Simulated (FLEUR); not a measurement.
# TiNi: 5 runs along one coordinate

System: TiNi (Pm-3m, 2 atoms in the cell).
Method: Kohn-Sham DFT of a periodic cell, LDA, all-electron, spin-polarised (FLEUR MaX-R8.1 (later development tree)).

The 5 runs differ only in the geometry, by an even scaling of the cell at fixed fractional positions. The structure derives from a Materials Project entry.

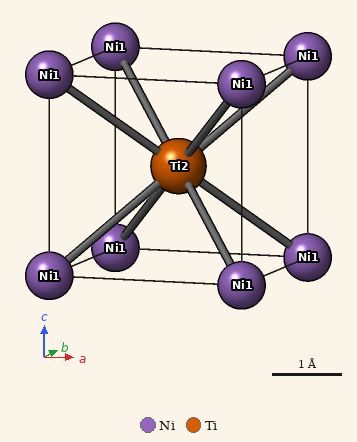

Figure 1. The structure of run 3 (ball-and-stick view of the cell of the calculation, seen slightly off an axis; atoms are numbered from 1 in the order of the input). An atom can appear more than once, as a periodic image.

## Input of run 3
```
<?xml version="1.0" encoding="UTF-8" standalone="no"?>
<fleurInput fleurInputVersion="0.39">
   <comment>
      TiNi                                                                                                
   </comment>
   <calculationSetup>
      <cutoffs Kmax="4.45" Gmax="13.8" GmaxXC="13.8" numbands="0"/>
      <scfLoop itmax="60" minDistance="0.00001" maxIterBroyd="15" imix="Anderson" alpha="0.05" precondParam="0.0" spinf="2.0" sdNocoIR="T"/>
      <coreElectrons ctail="T" frcor="F" kcrel="0" coretail_lmax="0"/>
      <xcFunctional name="vwn" relativisticCorrections="F"/>
      <magnetism jspins="2"/>
      <soc l_soc="F" theta="0.0" phi="0.0" spav="F"/>
      <expertModes spex="0" secvar="F"/>
      <geometryOptimization l_f="F" forcealpha="1.0" forcemix="BFGS" epsdisp="0.00001" epsforce="0.00001"/>
      <ldaU l_linMix="F" mixParam="0.05" spinf="1.0"/>
   </calculationSetup>
   <cell>
      <bzIntegration valenceElectrons="30.0" mode="hist" fermiSmearingEnergy="0.00183747">
         <kPointListSelection listName="default-1"/>
         <!-- k-points included here -->
         <xi:include xmlns:xi="http://www.w3.org/2001/XInclude" href="kpts.xml"> </xi:include>
      </bzIntegration>
      <!-- symmetry operations included here -->
      <xi:include xmlns:xi="http://www.w3.org/2001/XInclude" href="sym.xml"> </xi:include>
      <bulkLattice scale="1.0000000000">
         <bravaisMatrix>
            <row-1>    5.6466266278934194     0.0000000000000000     0.0000000000000000</row-1>
            <row-2>    0.0000000000000000     5.6466266278934194     0.0000000000000000</row-2>
            <row-3>    0.0000000000000000     0.0000000000000000     5.6466266278934194</row-3>
         </bravaisMatrix>
      </bulkLattice>
   </cell>
   <atomSpecies>
      <species name="Nickel (Ni1.000" element="Ni" atomicNumber="28">
         <mtSphere radius="2.2" gridPoints="747" logIncrement="0.016"/>
         <atomicCutoffs lmax="9" lnonsphr="9"/>
         <electronConfig flipSpins="F">
            <coreConfig>(1s1/2) (2s1/2) (2p1/2) (2p3/2)</coreConfig>
            <valenceConfig>(3s1/2) (3p1/2) (3p3/2) (4s1/2) (3d3/2) (3d5/2)</valenceConfig>
            <stateOccupation state="(3d3/2)" spinUp="1.6" spinDown="1.6"/>
            <stateOccupation state="(3d5/2)" spinUp="2.9" spinDown="1.9"/>
         </electronConfig>
         <energyParameters s="4" p="4" d="3" f="4"/>
         <lo type="SCLO" l="0" n="3" eDeriv="0"/>
         <lo type="SCLO" l="1" n="3" eDeriv="0"/>
         <lo type="SCLO" l="1" n="3" eDeriv="1"/>
         <lo type="SCLO" l="2" n="3" eDeriv="2"/>
         <lo type="SCLO" l="3" n="4" eDeriv="2"/>
      </species>
      <species name="Titanium (1.001" element="Ti" atomicNumber="22">
         <mtSphere radius="2.2" gridPoints="747" logIncrement="0.016"/>
         <atomicCutoffs lmax="9" lnonsphr="9"/>
         <electronConfig flipSpins="F">
            <coreConfig>(1s1/2) (2s1/2) (2p1/2) (2p3/2)</coreConfig>
            <valenceConfig>(3s1/2) (3p1/2) (3p3/2) (4s1/2) (3d3/2) (3d5/2)</valenceConfig>
            <stateOccupation state="(3d3/2)" spinUp="0.4" spinDown="0.4"/>
            <stateOccupation state="(3d5/2)" spinUp="1.1005" spinDown="0.0995"/>
         </electronConfig>
         <energyParameters s="4" p="4" d="3" f="4"/>
         <lo type="SCLO" l="0" n="3" eDeriv="0"/>
         <lo type="SCLO" l="1" n="3" eDeriv="0"/>
         <lo type="SCLO" l="1" n="3" eDeriv="1"/>
         <lo type="SCLO" l="2" n="3" eDeriv="2"/>
         <lo type="SCLO" l="3" n="4" eDeriv="2"/>
      </species>
   </atomSpecies>
   <atomGroups>
      <atomGroup species="Nickel (Ni1.000">
         <relPos label="                   1">.0000000000 .0000000000 .0000000000</relPos>
         <force calculate="T" relaxXYZ="TTT"/>
      </atomGroup>
      <atomGroup species="Titanium (1.001">
         <relPos label="                   2">1.000/2.000 1.000/2.000 1.000/2.000</relPos>
         <force calculate="T" relaxXYZ="TTT"/>
      </atomGroup>
   </atomGroups>
   <output dos="F" band="F" slice="F">
      <checks vchk="F" cdinf="F"/>
      <bandDOS minEnergy="-.5*Htr" maxEnergy="0.5*Htr" sigma="0.015" storeEVData="T"/>
      <vacuumDOS vacdos="F" integ="F" star="F" nstars="0" locx1="0.0" locy1="0.0" locx2="0.0" locy2="0.0" nstm="0" tworkf="0.0"/>
      <unfoldingBand unfoldBand="F" supercellX="1" supercellY="1" supercellZ="1"/>
      <plotting iplot="0" polar="F">
         <plot TwoD="T" vec1="  1.0  0.0  0.0" vec2="  0.0  1.0  0.0" vec3="  0.0  0.0  1.0" zero="  0.0  0.0  0.0" file="plot"/>
      </plotting>
      <chargeDensitySlicing numkpt="0" minEigenval="0.0" maxEigenval="0.0" nnne="0" pallst="F"/>
      <specialOutput eonly="F"/>
      <moessbauerParams electricFieldGradient="T" isomerShift="T" coreHyperfine="T" valenceHyperfine="T"/>
      <magneticCircularDichroism mcd="F" energyLo="-10.0" energyUp="0.0"/>
   </output>
  <!-- We include the file relax.xml here to enable relaxations (see documentation) -->
  <xi:include xmlns:xi="http://www.w3.org/2001/XInclude" href="relax.xml"> <xi:fallback/> </xi:include>
</fleurInput>
```

Command:
```bash
inpgen -f crystal.txt -profile fastHighL; fleur_MPI
```

Lattice vectors (Å) and fractional positions of run 3:
```
   2.988066    0.000000    0.000000
   0.000000    2.988066    0.000000
   0.000000    0.000000    2.988066
Ni  0.000000  0.000000  0.000000
Ti  0.500000  0.500000  0.500000
```

Run 4 has the same physical settings and fractional positions; its lattice vectors (Å) are:
```
   3.027387    0.000000    0.000000
   0.000000    3.027387    0.000000
   0.000000    0.000000    3.027387
```

## Results, with one run withheld

| run | volume per atom (Å³) | free energy per atom, from the lowest run given (meV) |
| --- | --- | --- |
| 1 | 12.539 | 0.00 |
| 2 | 12.806 | 0.31 |
| 3 | 13.340 | 19.11 |
| 4 | 13.873 | ? |
| 5 | 14.140 | 84.00 |

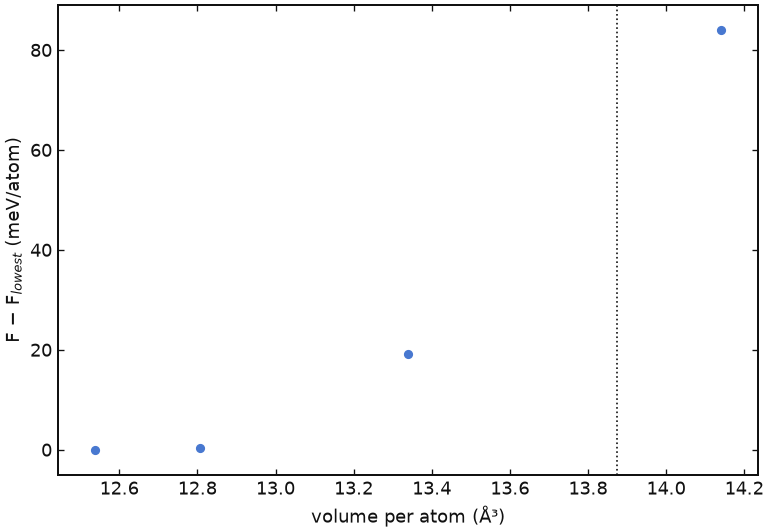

Figure 2. Free energy per atom of the runs given; the dotted line marks run 4.

What should run 4 give?

A quadratic polynomial in V^(−2/3) (the Birch–Murnaghan form), fitted to the 4 runs given, misses them by at most 0.02 meV per atom. With x = V^(−2/3) − 0.17919 Å⁻², it reads F = 11.301 − 4860.5 x + 4.9325e+05 x² (meV per atom). At run 4 it gives 58.09 meV per atom, and the run itself gives 58.09. The fit has its minimum at 12.658 Å³ per atom, where V d²F/dV² gives 188 GPa: the bulk modulus at this level, since symmetry fixes the shape and the positions.

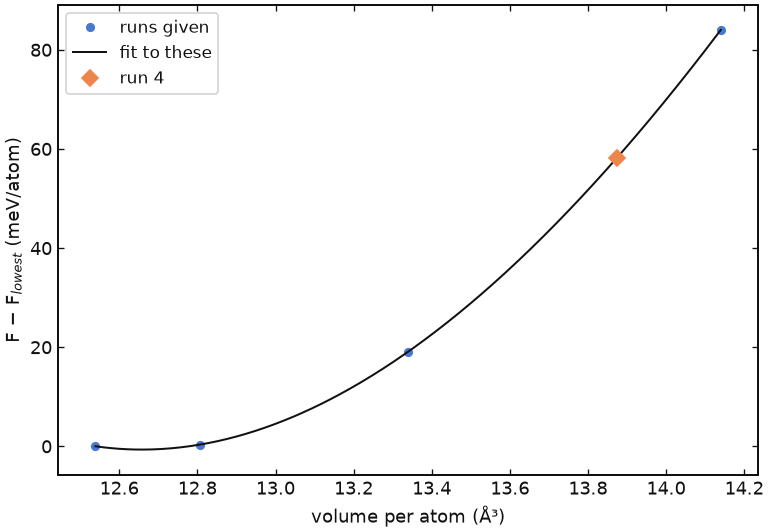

Figure 3. The fit and the withheld run.

## Output (run 4)
```
Welcome to FLEUR        (www.flapw.de)
      MaX-Release 8.1          (www.max-centre.eu)

 ========== k-point set info ==========
 Selected k-point list: default-1
 k-point list type: mesh
 9 x 9 x 9
 Number of k points: 35

 ------------Calculation Setup---------------------------
 Number of MPI-tasks      :            1
 Number of PE/node        :            1
 Number of OMP-threads    :            1
 Most efficient MPI parallelization for:
           1           5           7          35
 Additional eigenvalue parallelization possible
 Number of basis functions:          359
 Approximate size of matrices (H+S) per k-point:         0.002 GB
 --------------------------------------------------------

 Iteration:     1   Distance:      25.01074684 me/bohr^3

 Iteration:     2   Distance:      19.74438838 me/bohr^3

 Iteration:     3   Distance:      14.95937629 me/bohr^3

 Iteration:     4   Distance:      15.52393219 me/bohr^3

 Iteration:     5   Distance:      25.15980540 me/bohr^3

 Iteration:     6   Distance:       7.63163886 me/bohr^3

 Iteration:     7   Distance:       6.04565395 me/bohr^3

 Iteration:     8   Distance:       3.71549582 me/bohr^3

 Iteration:     9   Distance:       3.69911213 me/bohr^3

 Iteration:    10   Distance:       2.94019577 me/bohr^3

 Iteration:    11   Distance:       2.77928190 me/bohr^3

 Iteration:    12   Distance:       1.74652406 me/bohr^3

 Iteration:    13   Distance:       1.76559277 me/bohr^3

 Iteration:    14   Distance:       1.44761789 me/bohr^3

 Iteration:    15   Distance:       1.12903557 me/bohr^3

 Iteration:    16   Distance:       1.10226778 me/bohr^3

 Iteration:    17   Distance:       1.07107772 me/bohr^3

 Iteration:    18   Distance:       0.42438255 me/bohr^3

 Iteration:    19   Distance:       0.37948372 me/bohr^3

 Iteration:    20   Distance:       0.48741217 me/bohr^3

 Iteration:    21   Distance:       0.24533950 me/bohr^3

 Iteration:    22   Distance:       0.14200838 me/bohr^3

 Iteration:    23   Distance:       0.15729156 me/bohr^3

 Iteration:    24   Distance:       0.09191410 me/bohr^3

 Iteration:    25   Distance:       0.10947811 me/bohr^3

 Iteration:    26   Distance:       0.07921987 me/bohr^3

 Iteration:    27   Distance:       0.02110474 me/bohr^3

 Iteration:    28   Distance:       0.00650211 me/bohr^3

 Iteration:    29   Distance:       0.00173782 me/bohr^3

 Iteration:    30   Distance:       0.00143835 me/bohr^3

 Iteration:    31   Distance:       0.00141163 me/bohr^3

 Iteration:    32   Distance:       0.00082113 me/bohr^3

 Iteration:    33   Distance:       0.00047510 me/bohr^3

 Iteration:    34   Distance:       0.00023076 me/bohr^3

 Iteration:    35   Distance:       0.00078808 me/bohr^3

 Iteration:    36   Distance:       0.00007253 me/bohr^3

 Iteration:    37   Distance:       0.00005588 me/bohr^3

 Iteration:    38   Distance:       0.00001348 me/bohr^3

 Iteration:    39   Distance:       0.00000263 me/bohr^3

 ********************************************************************
 Run finished successfully
 Stop message:
   all done
 ********************************************************************
```

Time and hardware: 5 timed runs behind this (LDA equation of state; inputs of 2 atoms) took 88 s to 1.8 min of wall time each (median 96 s), on one thread of Arm Neoverse V2. The hosts were shared with other jobs, which can slow a run.
